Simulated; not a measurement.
ZnS: several calculations on one system

Part 1: Relaxation

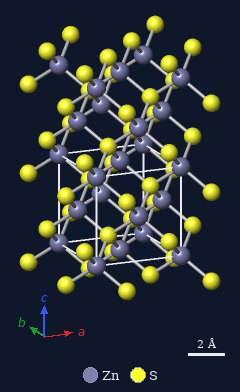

This is the input geometry for a relaxation of solid ZnS (set up in F-43m). A ball-and-stick model of the conventional cell (4 times the calculation's cell), repeated 1 × 1 × 2 with one cell outlined, seen slightly off an axis. Lengths and directions refer to the drawn axes.

Case: relaxed at 35 GPa.

Level of theory: DFT PBE, scalar-relativistic, plane waves, PAW.

Input
```yaml
crystal:
  lattice:
    - [0.0, 2.5671370829, 2.5671370829]
    - [2.5671370829, 0.0, 2.5671370829]
    - [2.5671370829, 2.5671370829, 0.0]
  atoms:
    - { symbol: Zn, position: [0.0, 0.0, 0.0] }
    - { symbol: S, position: [0.75, 0.75, 0.75] }
basis:
  ecutwfc: 420
kpoints:
  mp_grid: { grid: [10, 10, 10] }
hamiltonian:
  xc: pbe
scf:
  occupations: { method: fixed }
output:
  forces: true
  stress: true
  eigenvalues: true
relax:
  adjacent_minimum: "off"
  f_tol: 0.001
  max_steps: 60
  cell: { stress_tol: 0.02, p_target: 35.0 }
```

Run as
```bash
dft run input.yaml --threads 1 --pin off --max-ram 3072MiB --backend cpu --events-out ev --progress --plain --runs-dir out
```

Predict the outcome.

Answer. The atoms keep their places relative to the cell (all moves are under 0.005 Å). Cell: a = b = c 5.134 → 4.968 Å (−3.2 %). Volume −9.4 %. Among the contacts that change: Zn1–S2 2.223 → 2.151 Å. The space group stays F-43m (No. 216). Over 4 accepted moves (6 points after the start) the energy rises by 257 meV per atom. With the target pressure of 35 GPa, the enthalpy E + pV changes by −90.9 meV per atom. All forces vanish by symmetry, so only the cell relaxes. The pressure goes from 18.00 to 35.00 GPa. At 2 points the geometry stayed and the basis and grid were re-selected for the new cell (energy shift of 0.9 meV per atom at most each time). Cost: 6 s on 1 thread of AMD EPYC 9R45 96-Core Processor (Zen 5), on a shared host, peak memory 0.38 GiB.

The end point in the same view:

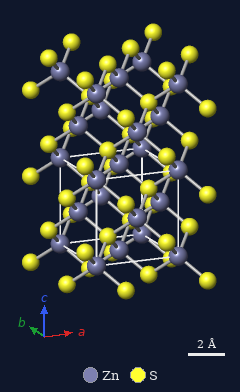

Part 2: Relaxation

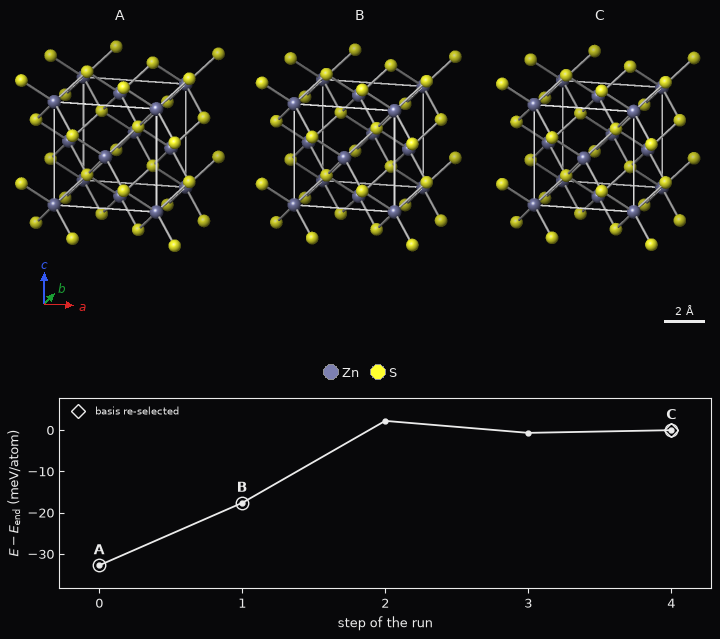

Frames of a relaxation of crystalline ZnS (set up in F-43m), marked on the history of the run. A ball-and-stick model of the conventional cell (4 times the calculation's cell), seen slightly off an axis. Lengths and directions refer to the drawn axes.

Case: relaxed at 7 GPa.

These are results of DFT PBE, scalar-relativistic, plane waves, PAW, not measurements. (plane-wave cutoff 420 eV; k-point mesh 10 × 10 × 10; occupations fixed; target pressure 7 GPa; no spin polarisation; cell and atoms relaxed; force threshold 0.001 eV/Å; at most 60 steps)

Q: What happens along the run?

A: After 3 accepted moves (4 points after the start) the energy has risen by 32.7 meV per atom. With the target pressure of 7 GPa, the enthalpy E + pV changes by −37.8 meV per atom. All forces vanish by symmetry, so only the cell relaxes. The pressure goes from 0.01 to 7.00 GPa. The SCF was repeated once at an unchanged geometry on a basis and grid sized afresh for the cell, which shifted the energy by 0.7 meV per atom at most. No atom moves by more than 0.005 Å relative to the cell. Cell: a = b = c 5.443 → 5.294 Å (−2.7 %). Volume −8.0 %. Some distances before and after: S–Zn 2.357 → 2.292 Å. The space group stays F-43m (No. 216). Energy changes below include the shifts from bases selected anew. From step 0 to 1: volume −5.7 %, energy +15.1 meV per atom. From step 1 to 4: volume −2.5 %, energy +17.6 meV per atom.

Part 3: Scan

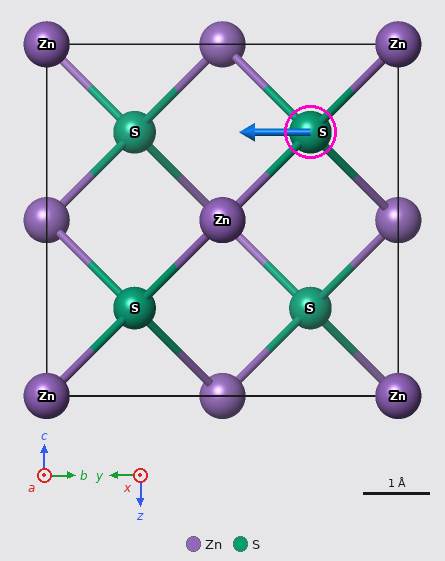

Solid ZnS (F-43m): S5 (one in each cell of 8 atoms) is moved along Cartesian [0 1 0], all else fixed. The picture shows the reference cell. The blue arrows give the direction of positive displacement. The ringed atoms are those of the scanned coordinate. The picture is a ball-and-stick view of the cell of the calculation, seen along the a axis.

Theory: DFT LDA, scalar-relativistic, plane waves, PAW. (plane-wave cutoff 420 eV; k-point mesh 6 × 6 × 6; occupations gaussian; smearing width 0.05 eV; no spin polarisation). Energies (free energies at the smearing named) are counted from the cell as listed in its source, which wasn't relaxed.

```xyz
8
Lattice="5.4093 0.0000 0.0000 0.0000 -5.4093 0.0000 0.0000 0.0000 -5.4093" Properties=species:S:1:pos:R:3 pbc="T T T"
Zn    0.0000   -2.7046   -2.7046
Zn    2.7046    0.0000   -2.7046
Zn    2.7046   -2.7046    0.0000
Zn    0.0000    0.0000    0.0000
S     4.0570   -4.0570   -4.0570
S     1.3523   -1.3523   -4.0570
S     1.3523   -4.0570   -1.3523
S     4.0570   -1.3523   -1.3523
```

> Predict the energy profile (the displacement: −0.2000, −0.1333, −0.0667, 0.0000, 0.0333, 0.0667, 0.1000, 0.1333, 0.1667, 0.2000 Å).

| displacement (Å) | energy change (meV/cell) |
| --- | --- |
| −0.2000 | 168.1 |
| −0.1333 | 74.9 |
| −0.0667 | 18.8 |
| 0.0000 | 0.0 |
| 0.0333 | 4.7 |
| 0.0667 | 18.8 |
| 0.1000 | 42.2 |
| 0.1333 | 74.9 |
| 0.1667 | 117.0 |
| 0.2000 | 168.1 |

Points that are alike by symmetry were computed once.

The lowest computed point lies at the displacement 0.00 Å (0.0 meV/cell). A fit over the points gives a curvature at zero of about 8.5 eV/Å². The well is symmetric. At the highest point the shortest interatomic distance is 2.23 Å, against 2.34 Å in the reference. The distortion takes the space group from F-43m to Cmm2.
